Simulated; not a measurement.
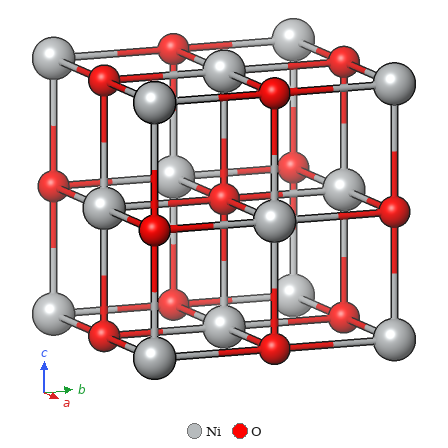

System: NiO, space group Fm-3m (No. 225). The picture shows the cell.

Structure:
```
CELL_PARAMETERS angstrom
4.26743 0.00000 0.00000
0.00000 -4.26743 0.00000
0.00000 0.00000 -4.26743
ATOMIC_POSITIONS crystal
Ni 0.00000 0.00000 0.00000
Ni 0.50000 0.50000 0.00000
Ni 0.50000 0.00000 0.50000
Ni 0.00000 0.50000 0.50000
O 0.50000 0.00000 0.00000
O 0.00000 0.50000 0.00000
O 0.00000 0.00000 0.50000
O 0.50000 0.50000 0.50000
```

Computed with an electronic-structure code: one atom of a crystal moved along a line, all else fixed, by plane-wave density functional theory with PAW datasets, free energies less that of the undisturbed cell; scalar-relativistic. Level: PBE+U, collinear spin.

- wave cutoff: 420 eV
- k mesh: 6×6×6
- occupations: Gaussian
- smearing width: 0.05 eV
- k shift: (0, 0, 0) (mesh steps)
- start: relaxed
- moved atom: 5
- direction: (1, 0, 0) (Cartesian unit vector)

Predict the energy change and force along the direction (sum over moved atoms) against displacement. The displacement takes the values −0.60, −0.36, 0.00, 0.48 Å.

The energy rises on both sides of the starting structure, which is therefore the lowest of these points. The energy change is 3.02 eV/cell at displacement −0.60 Å and 1.50 eV/cell at 0.48 Å; the lowest computed point is at displacement 0.00 Å (0.00 eV/cell), and no other minimum shows among the points. The force along the direction (sum over moved atoms) falls from 16.5 eV/Å at displacement −0.60 Å to −9.3 eV/Å at 0.48 Å, and changes sign near 0.00 Å.

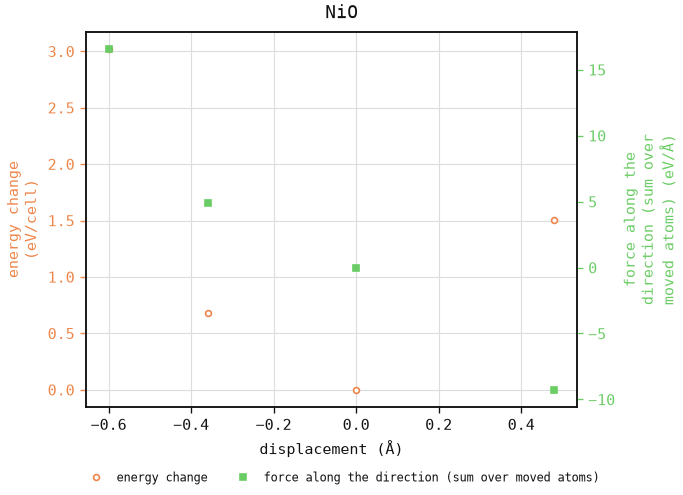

Note: state may not be the lowest.

Run times: 4 of the runs behind this (PBE+U single point; inputs of 8 atoms) took 32 s to 3 min of wall time each, on one thread of AMD EPYC 7R43 (Zen 3). Launch command: `dft run input.yaml --threads 1 --pin off --max-ram 2560MiB --backend cpu --events-out ev --progress --plain --runs-dir out`. The hosts were shared, and the program was a development build.
